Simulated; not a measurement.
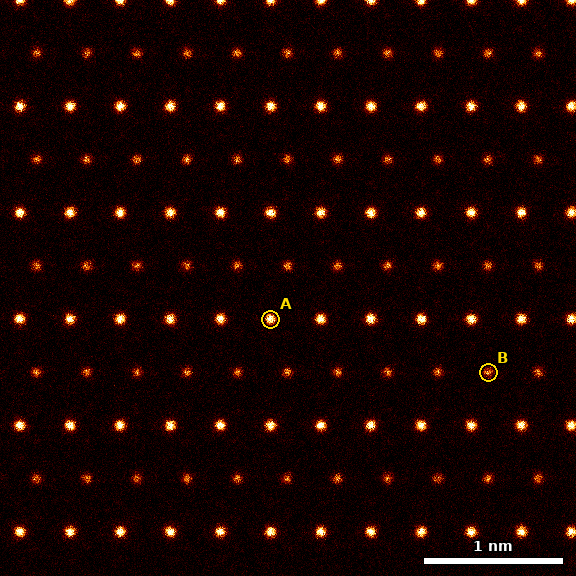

Dark-field STEM-like image of BaThF$_{6}$ (P-6m2, No. 187) along [100]. The image is simulated as a sum over atoms of Z^1.7, blurred by a 0.55 Å probe (no channelling). The probe carries 25 % of its weight in a tail 2.5 times as wide. Shot noise was added. Structure: coordinates from a relaxation at fixed volume with DFT PBEsol, scalar-relativistic, plane waves, PAW.

```yaml
crystal:
  lattice:
    - [4.20968, 0.00000, 0.00000]
    - [-2.10484, 3.64569, 0.00000]
    - [0.00000, 0.00000, 7.73310]
  atoms:
    - { symbol: Ba, position: [0.66667, 0.33333, 0.00000] }
    - { symbol: F, position: [0.00000, 0.00000, 0.00000] }
    - { symbol: F, position: [0.00000, 0.00000, 0.50000] }
    - { symbol: F, position: [0.66667, 0.33333, 0.35255] }
    - { symbol: F, position: [0.33333, 0.66667, 0.21682] }
    - { symbol: F, position: [0.33333, 0.66667, 0.78318] }
    - { symbol: F, position: [0.66667, 0.33333, 0.64745] }
    - { symbol: Th, position: [0.33333, 0.66667, 0.50000] }
```

Assign the marked columns.

Answer. A: Th (1 Th per 4.21 Å along the beam; the brightest kind). B: Ba (1 Ba per 4.21 Å along the beam; about 45 % of the brightest peak). Brightness is counted from the darkest point of the image.

Cost: the PBEsol fixed-volume relaxation behind this (8 atoms in its input) needed 5.9 s (wall time) on 8 threads of Arm Neoverse V2, with a peak memory of 0.59 GiB. Command: `dft run input.yaml --threads 8 --pin off --max-ram 12288MiB --backend cpu --events-out ev --progress --plain --runs-dir out`. The host was shared with other jobs. The program was a development build.
